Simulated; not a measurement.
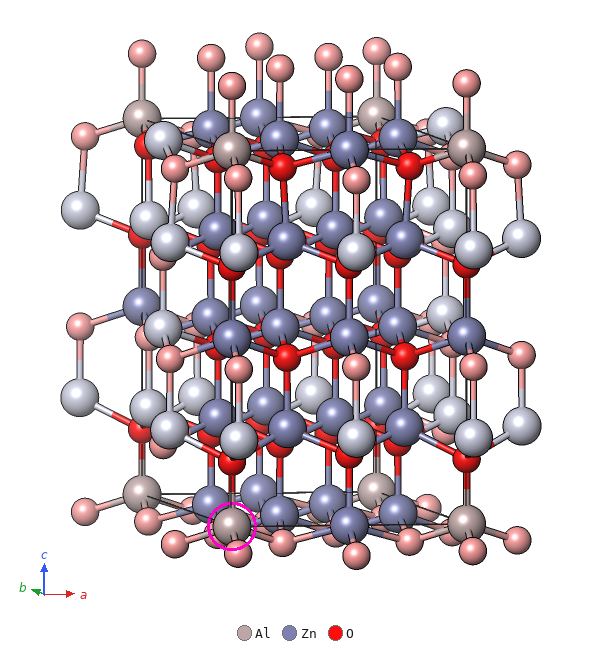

Ball-and-stick representation of a periodic structure, projected slightly off an axis. Atoms at the boundary of the cell (the run's own, in a reduced setting) (the box) are drawn once for each face, edge or corner they touch. Bonded atoms from the next cells complete the picture, in fainter colours.

Counted as bonded: Al–O up to 2.43 Å, O–Zn up to 2.44 Å (cut-off distances).

The composition is AlZn$_{23}$O$_{24}$.

> How many neighbours does Zn have, and of what kind?

Four O in a distorted tetrahedral arrangement.

> Describe the circled atom and its bonds.

It is the only aluminium atom in the cell, bonded to four O in a tetrahedral arrangement.

> How do the bonded atoms link up through the crystal?

The bonds build a three-dimensional framework.

Origin of the cell: a measured structure from the Crystallography Open Database, repeated into a supercell with a point defect put in. The atoms were relaxed in a fixed cell with DFT, PBE, plane-wave PAW, scalar-relativistic, frozen cores.

At this level of theory the cell isn't at rest (compressed, at 4 GPa), so its distances can differ from those at equilibrium, the more so the softer the solid.

The run behind this (48 atoms in its input) needed 2.8 min on 4 threads of AMD EPYC 9R45 (Zen 5), with a peak memory of 4.8 GiB. Command: `dft run input.yaml --threads 4 --pin off --max-ram 8192MiB --backend cpu --events-out ev --progress --plain --runs-dir out`. The host was shared, and the program was a development build.
